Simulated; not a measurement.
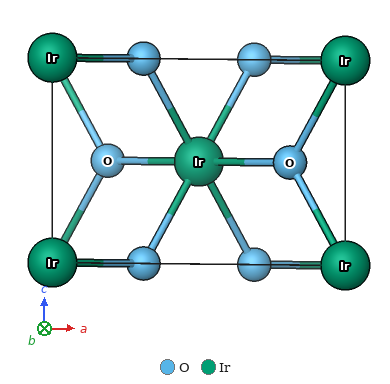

This ball-and-stick model is shown along the b axis. The parallelepiped is the unit cell.

Cell: a = 4.499 Å, b = 4.499 Å, c = 3.146 Å, α = 90.57°, β = 90.57°, γ = 90.57°.

The composition is IrO2.

What surrounds each O atom?

Answer. Each O has three Ir at about 2.0 Å.

To which atoms is each Ir bonded?

Answer. Six O in a distorted octahedral arrangement at about 2.0 Å.

How do the bonded atoms link up through the crystal?

Answer. The bonds build a three-dimensional framework.

What pseudo-symmetry does the cell have?

Answer. Strictly the space group is C2/m (No. 12, within 0.01 Å). It is a distorted form of a primitive tetragonal structure, space group P4_2/mnm (No. 136) within 0.25 Å: rutile.

It derives from a structure as deposited in the Crystallography Open Database. The cell was then strained or its atoms displaced on purpose. It went into a calculation with the program.

At this level of theory the cell isn't at rest (compressed, at 8 GPa), so its distances can differ from those at equilibrium, the more so the softer the solid.

The run behind this (6 atoms in its input) took 9.9 s (wall time) on 2 threads of Arm Neoverse V2, with a peak memory of 0.6 GiB. The command was `dft run input.yaml --threads 2 --pin off --max-ram 6144MiB --backend cpu --events-out ev --progress --plain --runs-dir out`. The host was shared with other jobs. The program was a development build.
